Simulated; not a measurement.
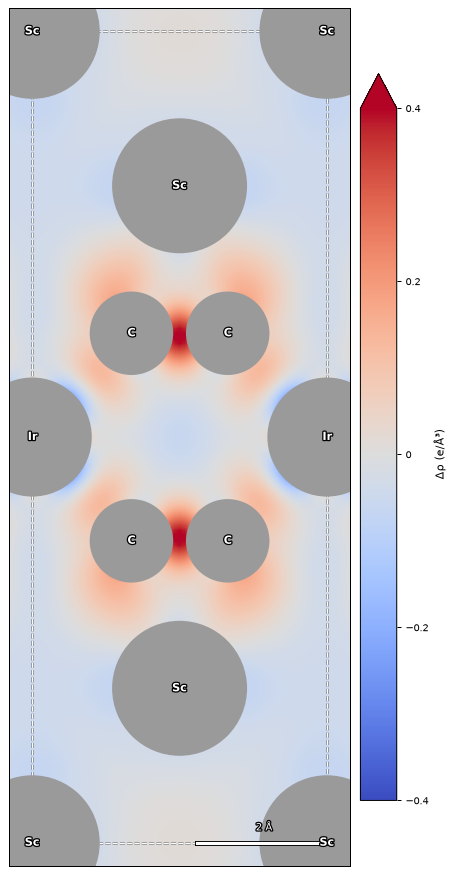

Sc3IrC4. Density of the crystal less the sum of free-atom densities: a map on the (100) plane of the conventional cell, with grey discs over the atomic cores. Cores are masked to 1.0 Å (Sc), 0.9 Å (Ir) and 0.6 Å (C).

Space group Immm. The cell comes from a database of computed structures, not from a measurement.

Computed with DFT PBE, scalar-relativistic, plane waves, PAW.

In a PAW calculation such maps are meaningful between the atoms, not at the nuclei.

> Where does charge go when the atoms form this crystal?

C–C (1.45 Å): Δρ is +0.42 e/Å³ at the midpoint, where it peaks: a build-up of bond charge.
- C–Ir (2.16 Å): Δρ is about zero at the midpoint (close to a masked core, so read it with care).
- C–Sc (2.34 Å): Δρ is +0.02 e/Å³ at the midpoint (close to a masked core, so read it with care).
- Ir–Sc (2.81 Å): Δρ is +0.02 e/Å³ at the midpoint (this contact isn't in the plane drawn).
- Over the whole cell, outside the masked cores, the largest gain, 0.42 e/Å³, lies 0.7 Å from a carbon nucleus, and the largest loss lies at the edge of the masked core of Ir.
- In all about 0.19 e an atom is rearranged against the free atoms.

Cost of the run: 98 s on 2 threads of Arm Neoverse N1, with other jobs on the host, peak memory 0.7 GiB.
